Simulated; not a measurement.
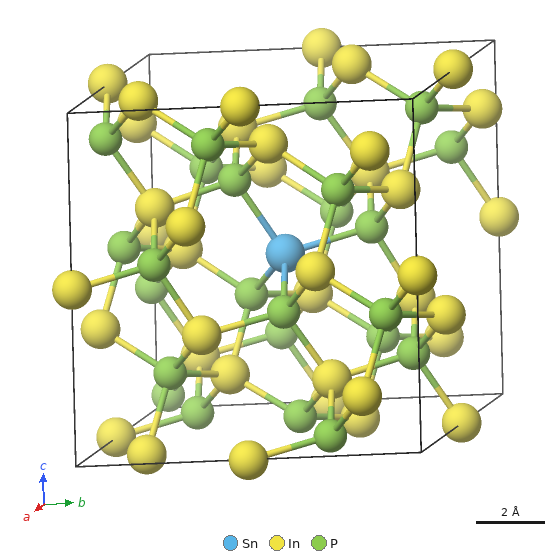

Drawn in the ball-and-stick manner and seen slightly off an axis. One supercell is outlined, and atoms on its boundary appear in each equivalent place. The host is InP, in a cell of 48 sites, and the cell carries a charge of -1.

> Spot the defect.

Tin on an indium site (a substitutional impurity). It is bonded to four P in a tetrahedral arrangement at about 2.7 Å.

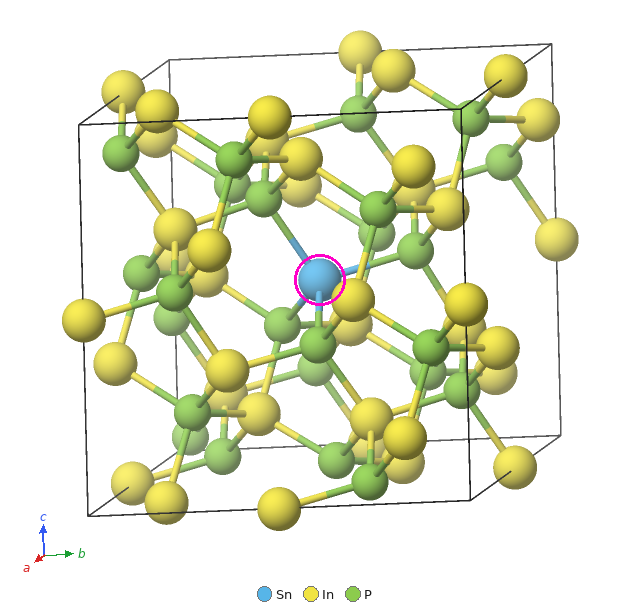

The same cell with a ring at the defect's site.

The atoms were relaxed in the host's cell with the program, DFT PBE, scalar-relativistic, plane waves, PAW.

Cost: a run of the PBE relaxation behind this (48 atoms in its input) took 4.9 min of wall time on 4 threads of Arm Neoverse V1, with a peak memory of 3.3 GiB. The machine was shared, so the time is rough. The program was a development build.
